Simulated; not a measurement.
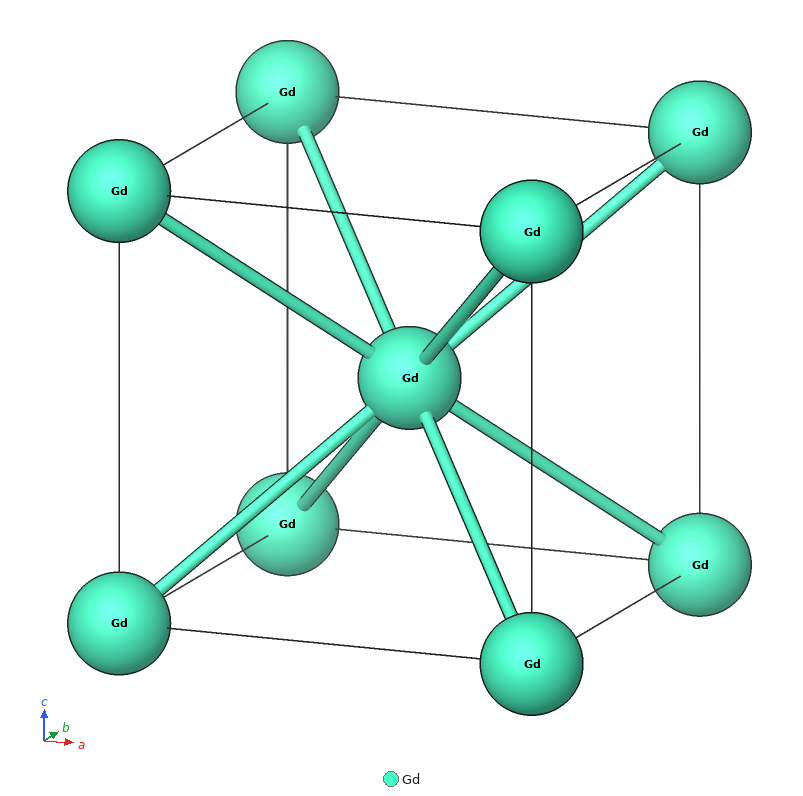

An orthographic ball-and-stick view of the structure, slightly off an axis. One conventional unit cell is framed, with atoms on its boundary repeated.

The box has a = 4.05 Å, b = 4.05 Å, c = 4.05 Å, α = 90.00°, β = 90.00°, γ = 90.00°.

Sticks mark Gd–Gd up to 3.93 Å (cut-off distances).

The composition is Gd.

### What kind of lattice is this?

Body-centred cubic.

### Which of the 230 space groups is it?

Im-3m (No. 229), with Gd on 2a.

### Which known structure type is this?

Body-centred cubic (W type).

### What is Gd bonded to?

Eight Gd in a cubic arrangement at about 3.5 Å.

### How far does the bonding extend?

The bonds build a three-dimensional framework.

Origin of the cell: a structure as deposited in the Crystallography Open Database. Earlier steps of the study may have refined or changed the cell and positions. It was run through an electronic-structure code as a DFT input.

Time and hardware: the run behind this (2 atoms in its input) took 7.6 s (wall time) on 2 threads of AMD EPYC 7R43 (Zen 3), with a peak memory of 0.45 GiB. The host was shared with other jobs. The program was a development build.
